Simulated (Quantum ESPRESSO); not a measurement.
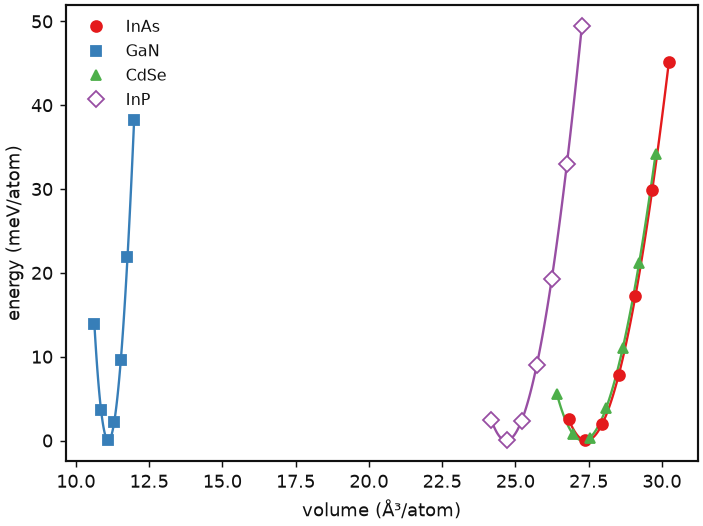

How it was computed, with Quantum ESPRESSO 7.5: plane-wave DFT, no spin polarisation; energies at scaled volumes of the given cell, shape and fractions fixed, counted from the fit's minimum, third-order Birch-Murnaghan fit. Level: LDA.

- occupations: Fermi–Dirac
- smearing width: 0.05 eV
- potentials: GBRV 1.5 LDA

Energy against volume, with one curve for each compound, for CdSe, GaN, InAs and InP (all in space group P6_3mc (No. 186)).

Settings that differ: InAs: density cutoff 6100 eV, wave cutoff 762 eV, k mesh 7×7×4; GaN: density cutoff 4900 eV, wave cutoff 612 eV, k mesh 10×10×5; CdSe: density cutoff 4900 eV, wave cutoff 612 eV, k mesh 7×7×4; InP: density cutoff 6100 eV, wave cutoff 762 eV, k mesh 7×7×4.

The fitted equilibrium volumes, smallest first, are GaN 11.109, InP 24.691, CdSe 27.309, InAs 27.417 Å³/atom. The fitted bulk moduli, smallest first, are CdSe 57.5, InAs 60.2, InP 71.4, GaN 201.5 GPa.

Caveats: the atomic fractions, and in a volume scan the shape, are frozen while scaling, which makes layered, chain and framework solids too stiff.

Input of one of the runs behind the figure:
```
&CONTROL
  calculation = 'scf'
  prefix = 'pwscf'
  outdir = './tmp'
  pseudo_dir = './pseudo'
  tstress = .true.
  disk_io = 'nowf'
/
&SYSTEM
  ibrav = 0
  nat = 4
  ntyp = 2
  ecutwfc = 45
  ecutrho = 360
  nbnd = 26
  occupations = 'smearing'
  smearing = 'fd'
  degauss = 0.00367493
/
&ELECTRONS
  conv_thr = 8d-10
  electron_maxstep = 120
  mixing_beta = 0.5
/
ATOMIC_SPECIES
Cd   112.4140 cd_lda_v1.uspp.F.UPF
Se    78.9710 se_lda_v1.uspp.F.UPF
CELL_PARAMETERS angstrom
   4.3000000000    0.0000000000    0.0000000000
  -2.1500000000    3.7239092363    0.0000000000
   0.0000000000    0.0000000000    7.0200000000
ATOMIC_POSITIONS crystal
Cd     0.6666666667    0.3333333333    0.5000000000
Cd     0.3333333333    0.6666666667    0.0000000000
Se     0.6666666667    0.3333333333    0.8850000000
Se     0.3333333333    0.6666666667    0.3850000000
K_POINTS automatic
7 7 4 0 0 0
```

Launched with:
```bash
OMP_NUM_THREADS=1 mpirun -n 2 pw.x -nk 2 -in pw.in > pw.out
```

Cost: 4 timed runs behind this (LDA equation of state; inputs of 4 atoms) took 2.9 to 4.6 min of wall time each, on 1 to 2 threads or MPI ranks of various Arm Neoverse and Intel Xeon processors. The hosts were shared, so the times are rough.
